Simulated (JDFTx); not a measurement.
## Geometry relaxation of Ti (part 2 of 2)

The same run, continued: Ti (Im-3m, 1 atom in the cell); Kohn-Sham DFT of a periodic cell, TPSS, SG15-PBE-1.2, no spin polarisation (JDFTx 1.7.0 (patched build)); cutoff 1088.45 eV, 6×6×6 k-mesh, fermi-dirac of 0.05 eV. The structure derives from an entry of the Crystallography Open Database.

Geometry of the input (Å; fractional positions):
```
-1.6410  1.6410  1.6410
1.6410  -1.6410  1.6410
1.6410  1.6410  -1.6410
Ti 0.0000  0.0000  0.0000
```

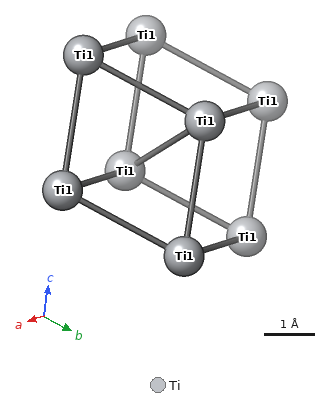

*The geometry at step 2 of the log (ball-and-stick view of the cell of the calculation, seen slightly off an axis; atoms are numbered from 1 in the order of the input).*

## The program's output, continued
```
# Forces in Cartesian coordinates:
force Ti  -0.000000000000000   0.000000000000000  -0.000000000000000 1

# Energy components:
   Eewald =      -42.3274406352404924
       EH =       11.6507218478856878
     Eloc =      -36.1858620127411896
      Enl =       -5.5113785938193018
      Exc =       -7.1216813832092267
       KE =       21.8272033464226567
-------------------------------------
     Etot =      -57.6684374307018643
       TS =        0.0008901821040488
-------------------------------------
        F =      -57.6693276128059154

LatticeMinimize: Iter:   1  F: -57.669327612805915  |grad|_K:  4.560e-03  alpha:  3.000e+00  linmin: -1.000e+00

-------- Electronic minimization -----------
Will mix electronic and kinetic density at each iteration.
	FillingsUpdate:  mu: +0.483106204  nElectrons: 12.000000
	FillingsUpdate:  mu: +0.512083709  nElectrons: 12.000000
SCF: Cycle:  0   F: -57.663380340692349   dF: -1.789e-03   |Residual|: 4.267e-01   |deigs|: 9.568e-04
	FillingsUpdate:  mu: +0.501884210  nElectrons: 12.000000
SCF: Cycle:  1   F: -57.669428812243318   dF: -6.048e-03   |Residual|: 9.245e-02   |deigs|: 2.250e-02
	FillingsUpdate:  mu: +0.501093977  nElectrons: 12.000000
SCF: Cycle:  2   F: -57.669530500555048   dF: -1.017e-04   |Residual|: 1.743e-02   |deigs|: 2.447e-03
	FillingsUpdate:  mu: +0.501710811  nElectrons: 12.000000
SCF: Cycle:  3   F: -57.669537879904361   dF: -7.379e-06   |Residual|: 4.652e-03   |deigs|: 8.750e-04
	FillingsUpdate:  mu: +0.501893663  nElectrons: 12.000000
SCF: Cycle:  4   F: -57.669538434357108   dF: -5.545e-07   |Residual|: 2.043e-03   |deigs|: 2.158e-04
	FillingsUpdate:  mu: +0.501876279  nElectrons: 12.000000
SCF: Cycle:  5   F: -57.669538534745378   dF: -1.004e-07   |Residual|: 5.650e-04   |deigs|: 2.487e-05
	FillingsUpdate:  mu: +0.501894786  nElectrons: 12.000000
SCF: Cycle:  6   F: -57.669538575466611   dF: -4.072e-08   |Residual|: 1.695e-04   |deigs|: 3.629e-05
	FillingsUpdate:  mu: +0.501894824  nElectrons: 12.000000
SCF: Cycle:  7   F: -57.669538583219428   dF: -7.753e-09   |Residual|: 1.272e-04   |deigs|: 1.147e-06
	FillingsUpdate:  mu: +0.501893820  nElectrons: 12.000000
SCF: Cycle:  8   F: -57.669538586799327   dF: -3.580e-09   |Residual|: 3.588e-05   |deigs|: 1.287e-06
	FillingsUpdate:  mu: +0.501894277  nElectrons: 12.000000
SCF: Cycle:  9   F: -57.669538587341300   dF: -5.420e-10   |Residual|: 3.101e-05   |deigs|: 9.031e-07
	FillingsUpdate:  mu: +0.501895998  nElectrons: 12.000000
SCF: Cycle: 10   F: -57.669538587571196   dF: -2.299e-10   |Residual|: 2.641e-05   |deigs|: 3.626e-06
SCF: Converged (|Delta E|<1.000000e-09 for 2 iters).

Setting wave functions to eigenvectors of Hamiltonian
# Lattice vectors:
R =
[     -3.06269      3.06269      3.06269  ]
[      3.06269     -3.06269      3.06269  ]
[      3.06269      3.06269     -3.06269  ]
unit cell volume = 114.913

# Strain tensor in Cartesian coordinates:
[   -0.0123675            0            0  ]
[            0   -0.0123675            0  ]
[            0            0   -0.0123675  ]

# Stress tensor in Cartesian coordinates [Eh/a0^3]:
[  2.46423e-06            0            0  ]
[            0  2.46423e-06            0  ]
[            0            0  2.46423e-06  ]

# Ionic positions in lattice coordinates:
ion Ti   0.000000000000000   0.000000000000000   0.000000000000000 1

# Forces in Cartesian coordinates:
force Ti  -0.000000000000000  -0.000000000000000  -0.000000000000000 1

# Energy components:
   Eewald =      -42.7769293019591217
       EH =       11.4489726008016337
     Eloc =      -35.5570502898274370
      Enl =       -5.5163255939765961
      Exc =       -7.1351943941429079
       KE =       21.8678071083239445
-------------------------------------
     Etot =      -57.6687198707804924
       TS =        0.0008187167907040
-------------------------------------
        F =      -57.6695385875711963

LatticeMinimize: Iter:   2  F: -57.669538587571196  |grad|_K:  9.964e-05  alpha:  1.000e+00  linmin: -1.000e+00

-------- Electronic minimization -----------
Will mix electronic and kinetic density at each iteration.
	FillingsUpdate:  mu: +0.501895998  nElectrons: 12.000000
	FillingsUpdate:  mu: +0.502505986  nElectrons: 12.000000
SCF: Cycle:  0   F: -57.669535882065666   dF: -4.937e-07   |Residual|: 8.438e-03   |deigs|: 3.829e-07
	FillingsUpdate:  mu: +0.502283114  nElectrons: 12.000000
SCF: Cycle:  1   F: -57.669538630541020   dF: -2.748e-06   |Residual|: 2.023e-03   |deigs|: 4.681e-04
	FillingsUpdate:  mu: +0.502266867  nElectrons: 12.000000
[... 4 further cycles ...]
SCF: Cycle:  6   F: -57.669538700329163   dF: -9.427e-11   |Residual|: 4.256e-05   |deigs|: 7.888e-08
	FillingsUpdate:  mu: +0.502285642  nElectrons: 12.000000
SCF: Cycle:  7   F: -57.669538700354067   dF: -2.490e-11   |Residual|: 4.675e-05   |deigs|: 1.282e-07
SCF: Converged (|Delta E|<1.000000e-09 for 2 iters).

Setting wave functions to eigenvectors of Hamiltonian
# Lattice vectors:
R =
[     -3.06202      3.06202      3.06202  ]
[      3.06202     -3.06202      3.06202  ]
[      3.06202      3.06202     -3.06202  ]
unit cell volume = 114.838

# Strain tensor in Cartesian coordinates:
[   -0.0125819            0            0  ]
[            0   -0.0125819            0  ]
[            0            0   -0.0125819  ]

# Stress tensor in Cartesian coordinates [Eh/a0^3]:
[  7.55496e-07            0            0  ]
[            0  7.55496e-07            0  ]
[            0            0  7.55496e-07  ]

# Ionic positions in lattice coordinates:
ion Ti   0.000000000000000   0.000000000000000   0.000000000000000 1

# Forces in Cartesian coordinates:
force Ti  -0.000000000000000   0.000000000000000  -0.000000000000000 1

# Energy components:
   Eewald =      -42.7862161475751037
       EH =       11.4449108378075799
     Eloc =      -35.5442201661735382
      Enl =       -5.5164687355931417
      Exc =       -7.1354899677342036
       KE =       21.8687625688500731
-------------------------------------
     Etot =      -57.6687216104183307
       TS =        0.0008170899357396
-------------------------------------
        F =      -57.6695387003540674

LatticeMinimize: Iter:   3  F: -57.669538700354067  |grad|_K:  3.053e-05  alpha:  1.000e+00  linmin: -1.000e+00

-------- Electronic minimization -----------
Will mix electronic and kinetic density at each iteration.
	FillingsUpdate:  mu: +0.502285642  nElectrons: 12.000000
	FillingsUpdate:  mu: +0.502524476  nElectrons: 12.000000
SCF: Cycle:  0   F: -57.669538261276344   dF: -6.467e-08   |Residual|: 3.301e-03   |deigs|: 5.857e-08
	FillingsUpdate:  mu: +0.502436524  nElectrons: 12.000000
SCF: Cycle:  1   F: -57.669538689432443   dF: -4.282e-07   |Residual|: 7.715e-04   |deigs|: 1.843e-04
	FillingsUpdate:  mu: +0.502430816  nElectrons: 12.000000
[... 2 further cycles ...]
SCF: Cycle:  4   F: -57.669538697946031   dF: -2.452e-10   |Residual|: 1.576e-05   |deigs|: 2.927e-06
	FillingsUpdate:  mu: +0.502437572  nElectrons: 12.000000
SCF: Cycle:  5   F: -57.669538698034046   dF: -8.801e-11   |Residual|: 8.042e-06   |deigs|: 3.099e-07
SCF: Converged (|Delta E|<1.000000e-09 for 2 iters).

Setting wave functions to eigenvectors of Hamiltonian
LatticeMinimize: 	Wolfe criterion not satisfied: alpha: 1  (E-E0)/|gdotd0|: 0.106503  gdotd/gdotd0: -0.577387 (taking cubic step)

-------- Electronic minimization -----------
Will mix electronic and kinetic density at each iteration.
	FillingsUpdate:  mu: +0.502437572  nElectrons: 12.000000
	FillingsUpdate:  mu: +0.502286145  nElectrons: 12.000000
SCF: Cycle:  0   F: -57.669538527660507   dF: -2.966e-08   |Residual|: 2.101e-03   |deigs|: 2.384e-08
	FillingsUpdate:  mu: +0.502341784  nElectrons: 12.000000
SCF: Cycle:  1   F: -57.669538698162761   dF: -1.705e-07   |Residual|: 5.045e-04   |deigs|: 1.166e-04
	FillingsUpdate:  mu: +0.502345877  nElectrons: 12.000000
SCF: Cycle:  2   F: -57.669538701579292   dF: -3.417e-09   |Residual|: 1.184e-04   |deigs|: 1.293e-05
	FillingsUpdate:  mu: +0.502342583  nElectrons: 12.000000
SCF: Cycle:  3   F: -57.669538702259906   dF: -6.806e-10   |Residual|: 1.352e-05   |deigs|: 4.436e-06
	FillingsUpdate:  mu: +0.502341210  nElectrons: 12.000000
SCF: Cycle:  4   F: -57.669538702410819   dF: -1.509e-10   |Residual|: 1.068e-05   |deigs|: 2.168e-06
SCF: Converged (|Delta E|<1.000000e-09 for 2 iters).

Setting wave functions to eigenvectors of Hamiltonian
# Lattice vectors:
R =
[     -3.06193      3.06193      3.06193  ]
[      3.06193     -3.06193      3.06193  ]
[      3.06193      3.06193     -3.06193  ]
unit cell volume = 114.828

# Strain tensor in Cartesian coordinates:
[   -0.0126114            0            0  ]
[            0   -0.0126114            0  ]
[            0            0   -0.0126114  ]

# Stress tensor in Cartesian coordinates [Eh/a0^3]:
[ -3.49744e-09            0            0  ]
[            0 -3.49744e-09            0  ]
[            0            0 -3.49744e-09  ]

# Ionic positions in lattice coordinates:
ion Ti   0.000000000000000   0.000000000000000   0.000000000000000 1

# Forces in Cartesian coordinates:
force Ti   0.000000000000000   0.000000000000000   0.000000000000000 1

# Energy components:
   Eewald =      -42.7874933410587630
       EH =       11.4443119227742596
     Eloc =      -35.5423893484532485
      Enl =       -5.5164764170357206
      Exc =       -7.1355236470152148
       KE =       21.8688490171904739
-------------------------------------
     Etot =      -57.6687218135982107
       TS =        0.0008168888126074
-------------------------------------
        F =      -57.6695387024108186

LatticeMinimize: Iter:   4  F: -57.669538702410819  |grad|_K:  1.413e-07  alpha:  3.566e-01  linmin:  1.000e+00
LatticeMinimize: Converged (|Delta F|<1.000000e-06 for 2 iters).

Dumping 'run.eigStats' ...
	eMin: -1.601749 at state 0 ( [ +0.000000 +0.000000 +0.000000 ] spin 0 )
	HOMO: +0.498196 at state 2 ( [ +0.000000 +0.000000 +0.333333 ] spin 0 )
	mu  : +0.502341
	LUMO: +0.503911 at state 4 ( [ +0.000000 +0.166667 +0.166667 ] spin 0 )
	eMax: +1.145661 at state 0 ( [ +0.000000 +0.000000 +0.000000 ] spin 0 )
	HOMO-LUMO gap: +0.005715
	Optical gap  : +0.014866 at state 2 ( [ +0.000000 +0.000000 +0.333333 ] spin 0 )
Done!
```

## Trajectory as extended XYZ (Å, eV, eV/Å), 5 frames, from step=0 to step=4
```
1
Lattice="-1.6410 1.6410 1.6410 1.6410 -1.6410 1.6410 1.6410 1.6410 -1.6410" Properties=species:S:1:pos:R:3:forces:R:3 step=0 energy=-1569.26019
Ti    0.0000    0.0000    0.0000    0.0000   0.0000   0.0000
1
Lattice="-1.6379 1.6379 1.6379 1.6379 -1.6379 1.6379 1.6379 1.6379 -1.6379" Properties=species:S:1:pos:R:3:forces:R:3 step=1 energy=-1569.26235
Ti    0.0000    0.0000    0.0000    0.0000   0.0000   0.0000
1
Lattice="-1.6207 1.6207 1.6207 1.6207 -1.6207 1.6207 1.6207 1.6207 -1.6207" Properties=species:S:1:pos:R:3:forces:R:3 step=2 energy=-1569.26809
Ti    0.0000    0.0000    0.0000    0.0000   0.0000   0.0000
1
Lattice="-1.6204 1.6204 1.6204 1.6204 -1.6204 1.6204 1.6204 1.6204 -1.6204" Properties=species:S:1:pos:R:3:forces:R:3 step=3 energy=-1569.26809
Ti    0.0000    0.0000    0.0000    0.0000   0.0000   0.0000
1
Lattice="-1.6203 1.6203 1.6203 1.6203 -1.6203 1.6203 1.6203 1.6203 -1.6203" Properties=species:S:1:pos:R:3:forces:R:3 step=4 energy=-1569.26809
Ti    0.0000    0.0000    0.0000    0.0000   0.0000   0.0000
```

## Key numbers

| quantity | value |
| --- | --- |
| outcome | converged |
| space group (tolerance 0.01 Å) | Im-3m (229) |
| electrons treated | 12 |
| free energy | −1569.2681 eV |
| Fermi energy | 13.669 eV |
| gap on the k-point mesh | none (metallic) |
| pressure | 0.00 GPa |
| final volume | 17.02 Å³ |
| largest force (length of the vector) at the end | under 0.001 eV/Å |
| final cell | a = 2.806 Å, b = 2.806 Å, c = 2.806 Å, α = 109.47°, β = 109.47°, γ = 109.47° |

Points of doubt noted for this run: coarse mesh; metagga forces on grid.

Hardware used: one thread of Arm Neoverse V2. The host was shared with other jobs.
